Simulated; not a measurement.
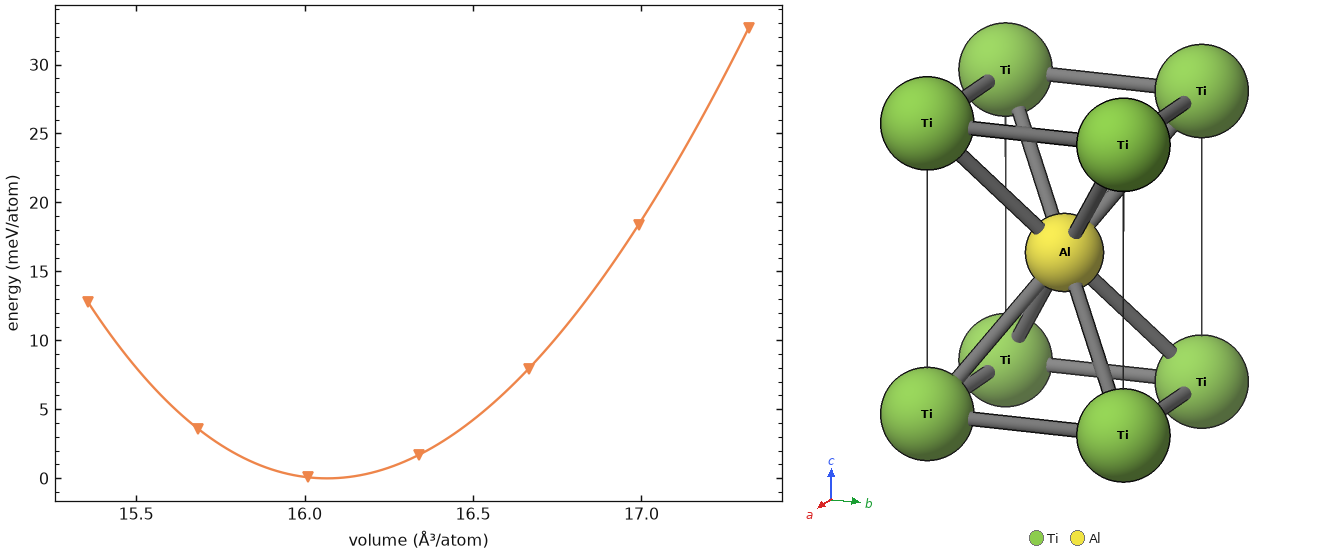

The picture above shows the energy against volume for TiAl, space group P4/mmm (No. 123). The conventional cell is drawn beside the plot.

Structure:
```xyz
2
Lattice="2.8373 0.0000 0.0000 0.0000 2.8373 0.0000 0.0000 0.0000 4.0591" Properties=species:S:1:pos:R:3 pbc="T T T"
Ti    0.0000    0.0000    0.0000
Al    1.4186    1.4186    2.0295
```

Method: plane-wave DFT, no spin polarisation; energies at scaled volumes of the given cell, shape and fractions fixed, counted from the fit's minimum, third-order Birch-Murnaghan fit. Level: r2SCAN.

```tsv
setting	value
k mesh	9×9×7
occupations	Fermi–Dirac
smearing width	0.05 eV
potentials	built-in PAW
wave cutoff	500 eV
density cutoff	2000 eV
```

This calculation gives: equilibrium volume 16.07 Å³/atom and bulk modulus 121 GPa.

Now the level changes from r2SCAN to PBEsol. The second calculation uses wave cutoff 420.0 eV. What happens?

The equilibrium volume falls from 16.07 to 15.79 Å³/atom (−1.7 %) and the bulk modulus hardly changes (121 and 121 GPa).

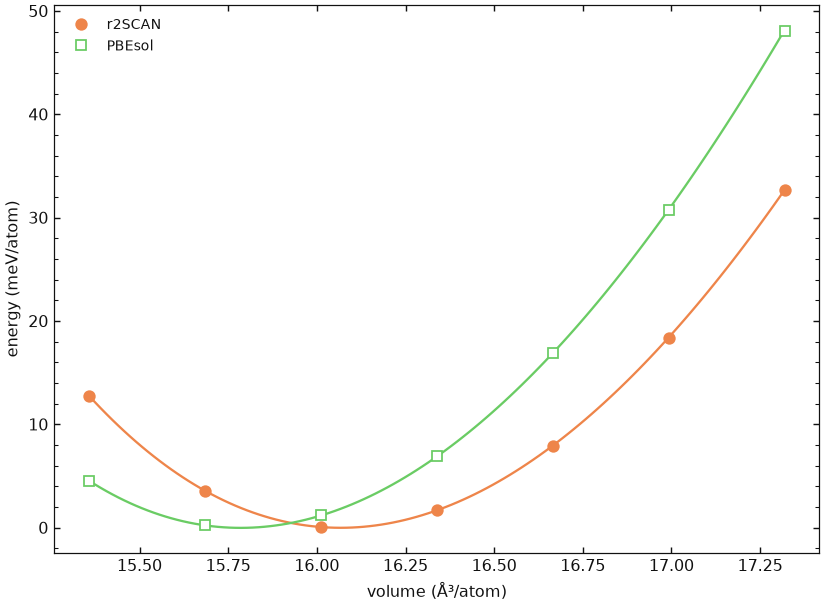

The two results together.

For both, limits of the calculation: shape and atomic fractions are frozen while scaling, which makes layered, chain and framework solids too stiff.

V0 and the bulk modulus come from third-order Birch–Murnaghan fits.

Wall time of the runs with 2 atoms in the input: PBEsol single point (7 runs), 0.8 to 1 s each; r2SCAN single point (7 runs), 2.1 to 2.9 s each; PBEsol equation of state, 5.9 s; r2SCAN equation of state, 18 s. They ran on 2 threads of Arm Neoverse V1. The times give a sense of scale, and aren't a controlled comparison. The hosts were shared, so the times are rough. The program was a development build.
